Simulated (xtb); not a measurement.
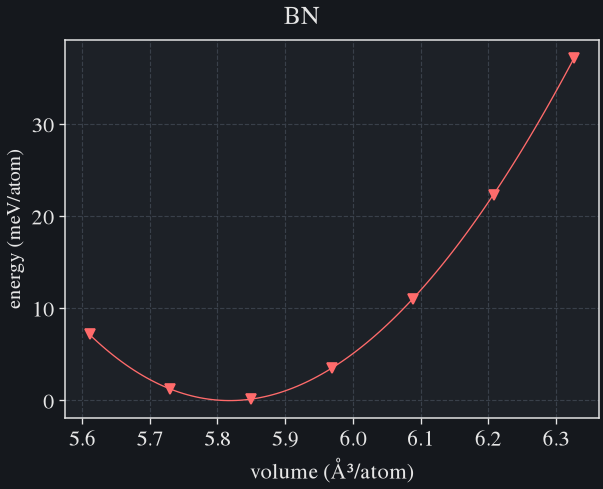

The picture above shows the energy against volume for BN, space group P6_3mc (No. 186).

Cell as given: a = 2.554 Å, b = 2.554 Å, c = 4.227 Å, α = 90.00°, β = 90.00°, γ = 120.00°; 4 atoms.

Computed with xtb 6.7.1: interatomic potential or force field; energies at scaled volumes of the given cell, shape and fractions fixed, counted from the fit's minimum, third-order Birch-Murnaghan fit.

method GFN-FF; potentials GFN FF.

Give the values behind the plot as a table.

```json
{"volume (Å³/atom)": "5.6110", "energy (meV/atom)": "7.21"}
{"volume (Å³/atom)": "5.7303", "energy (meV/atom)": "1.25"}
{"volume (Å³/atom)": "5.8497", "energy (meV/atom)": "0.16"}
{"volume (Å³/atom)": "5.9691", "energy (meV/atom)": "3.54"}
{"volume (Å³/atom)": "6.0885", "energy (meV/atom)": "11.00"}
{"volume (Å³/atom)": "6.2079", "energy (meV/atom)": "22.33"}
{"volume (Å³/atom)": "6.3273", "energy (meV/atom)": "37.19"}
```

Caveats: periodic GFN-FF energy per atom depends on the supercell; the atomic fractions, and in a volume scan the shape, are frozen while scaling, which makes layered, chain and framework solids too stiff.

Cost: the xtb run behind this took 0.35 s on one thread of Arm Neoverse V1. Command: `xtb POSCAR --gfnff --grad`. The host was shared, so the time is rough.
